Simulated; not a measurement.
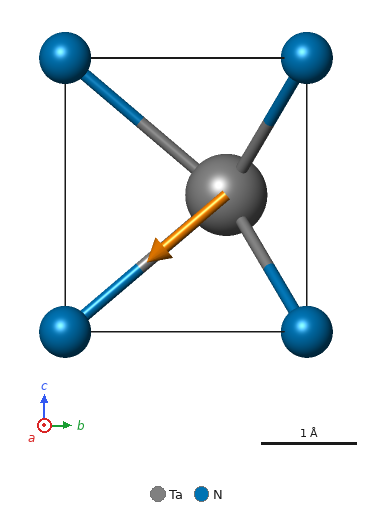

Energy scan for a crystal of TaN (P-6m2), in which the whole Ta sublattice is shifted rigidly, towards the nearest copy of atom 2 (N) at 2.226 Å, all else fixed. The picture shows the reference cell. The orange arrows give the direction of positive displacement. Style: ball-and-stick. Shown: the cell of the calculation, along the a axis.

These are results of DFT PBEsol, scalar-relativistic, plane waves, PAW, not measurements. Set-up: plane-wave cutoff 420 eV; k-point mesh 18 × 18 × 16; occupations gaussian; smearing width 0.15 eV; no spin polarisation. Energies (free energies at the smearing named) are counted from the cell as listed in its source, which wasn't relaxed.

The input:
```yaml
crystal:
  lattice:
    - [2.9379988584, 0.0, 0.0]
    - [-1.4689994292, 2.5443816477, 0.0]
    - [0.0, 0.0, 2.883]
  atoms:
    - { symbol: Ta, position: [0.3333333333, 0.6666666667, 0.5] }
    - { symbol: "N", position: [0.0, 0.0, 0.0] }
basis:
  ecutwfc: 420
kpoints:
  mp_grid: { grid: [18, 18, 16] }
hamiltonian:
  xc: pbesol
scf:
  occupations: { method: gaussian, width: 0.15 }
output:
  forces: true
  stress: true
  eigenvalues: true
  write_density: true
  write_potential: true
  elf: true
  volumetric_format: npy
```

Run as
```bash
dft run input.yaml --threads 1 --pin off --max-ram 2560MiB --backend cpu --events-out ev --progress --plain --runs-dir out
```

### What energies does the calculation give (the displacement: −0.1000, −0.0750, −0.0500, −0.0250, 0.0000, 0.0250, 0.0500, 0.0750, 0.0875, 0.1000 Å)?

| displacement (Å) | energy change (meV/cell) |
| --- | --- |
| −0.1000 | 65.9 |
| −0.0750 | 37.1 |
| −0.0500 | 16.5 |
| −0.0250 | 4.1 |
| 0.0000 | 0.0 |
| 0.0250 | 4.2 |
| 0.0500 | 16.8 |
| 0.0750 | 38.0 |
| 0.0875 | 51.9 |
| 0.1000 | 68.1 |

Of the computed points the lowest is at the displacement 0.00 Å, 0.0 meV/cell. The end points stand at 65.9 meV/cell (−0.10 Å) and 68.1 meV/cell (0.10 Å). The curvature at zero is about 13 eV/Å² per cell. The well is nearly symmetric. At the highest point the shortest interatomic distance is 2.13 Å, against 2.23 Å in the reference. The distortion takes the space group from P-6m2 to Cm.

The computed profile:

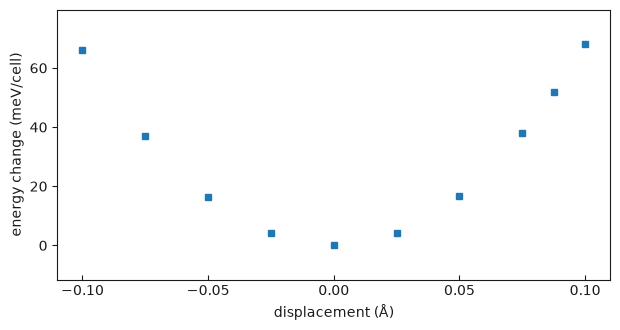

Run times: 10 of the runs behind this (PBEsol single point; inputs of 2 atoms) needed 8.9 s to 2 min of wall time each (median 78 s), on one thread of Arm Neoverse V2 or Intel Xeon at 2.5 GHz (Skylake/Cascade Lake). The hosts were shared, and the program was a development build.
